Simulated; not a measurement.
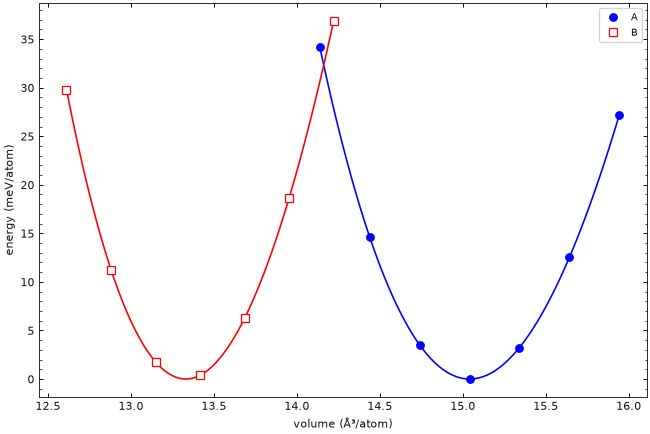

The figure compares two calculations of the energy against volume, each curve from its own zero. The first is for Ge₂Mo, space group I4/mmm (No. 139).

The cell holds 3 atoms.

How it was computed, with an electronic-structure code: plane-wave DFT, no spin polarisation; energies at scaled volumes of the given cell, shape and fractions fixed, counted from the fit's minimum, third-order Birch-Murnaghan fit. Level: r2SCAN.

| setting | value |
| --- | --- |
| k mesh | 11×11×11 |
| occupations | Fermi–Dirac |
| smearing width | 0.05 eV |
| potentials | built-in PAW |
| wave cutoff | 500 eV |
| density cutoff | 2000 eV |

In the second, Ge is replaced by Si on all its sites, which gives Si₂Mo in the same structure. The second calculation uses k mesh 12×12×12.

**Which of A and B is the second calculation, and what did the change do?**

B. The equilibrium volume falls from 15.04 to 13.33 Å³/atom (−11 %) and the bulk modulus rises from 180 to 223 GPa (+24 %).

For both, limits of the calculation: the atomic fractions, and in a volume scan the shape, are frozen while scaling, which makes layered, chain and framework solids too stiff.

V0 and the bulk modulus come from third-order Birch–Murnaghan fits.

Run times: of two timed runs behind this (r2SCAN equation of state; inputs of 3 atoms), the shorter took 53 s of wall time and the longer 2.1 min, on 2 threads of AMD EPYC 7R43 (Zen 3) or Arm Neoverse V1. The hosts were shared, and the program was a development build.
